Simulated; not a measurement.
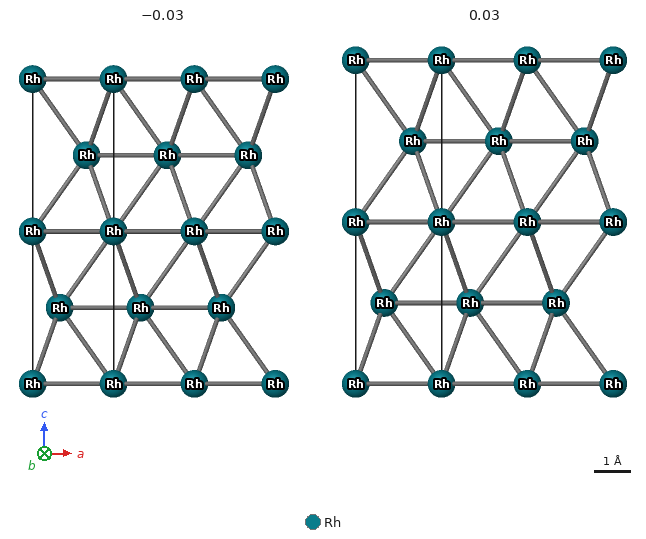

A crystal of Rh (set up in P6_3/mmc), under equal strain along all axes (cell held, atoms fixed by symmetry), with energies (extrapolated to zero smearing) counted from the relaxed crystal, which is the row at zero. The picture shows the first and the last member. The picture is a ball-and-stick view of the cell of the calculation, repeated 3 × 1 × 1 with one cell outlined, seen along the b axis.

Computed with an electronic-structure code: DFT r2SCAN, scalar-relativistic, plane waves, PAW. Settings: plane-wave cutoff 500 eV; k-point mesh 24 × 24 × 6; occupations gaussian; smearing width 0.1 eV; no spin polarisation.

```json
{"strain": "−0.03", "energy (meV/atom)": "110.04", "a (Å)": "2.608", "c (Å)": "8.514"}
{"strain": "−0.02", "energy (meV/atom)": "46.70", "a (Å)": "2.635", "c (Å)": "8.602"}
{"strain": "−0.01", "energy (meV/atom)": "11.07", "a (Å)": "2.662", "c (Å)": "8.690"}
{"strain": "0.0", "energy (meV/atom)": "0.00", "a (Å)": "2.689", "c (Å)": "8.777"}
{"strain": "0.01", "energy (meV/atom)": "?", "a (Å)": "?", "c (Å)": "?"}
{"strain": "0.02", "energy (meV/atom)": "40.43", "a (Å)": "2.743", "c (Å)": "8.953"}
{"strain": "0.03", "energy (meV/atom)": "86.99", "a (Å)": "2.770", "c (Å)": "9.041"}
```

Question: Fill in the missing row.

Answer: A parabola through three neighbouring rows (0.0, 0.02, 0.03) gives, with Lagrange weights, (0.3333)(0.00) + (1.0000)(40.43) + (−0.3333)(86.99) = 11.44 meV/atom. The calculation gives 10.65 meV/atom (a = 2.716 Å, c = 8.865 Å). The estimate is 0.79 meV/atom too high. From the first member to the last: Rh–Rh 2.608 → 2.770 Å.

The whole series:

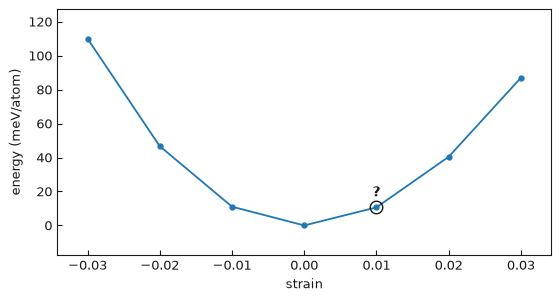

Whether another phase lies lower wasn't checked.

Cost: 7 of the runs behind this (r2SCAN single point; inputs of 4 atoms) took 56 s to 2 min of wall time each (median 89 s), on one thread of Intel Xeon Platinum 8259CL (Skylake/Cascade Lake) or Intel Xeon at 2.5 GHz (Skylake/Cascade Lake). Launch command: `dft run input.yaml --threads 1 --pin off --max-ram 2560MiB --backend cpu --events-out ev --progress --plain --runs-dir out`. The hosts were shared with other jobs. The program was a development build.
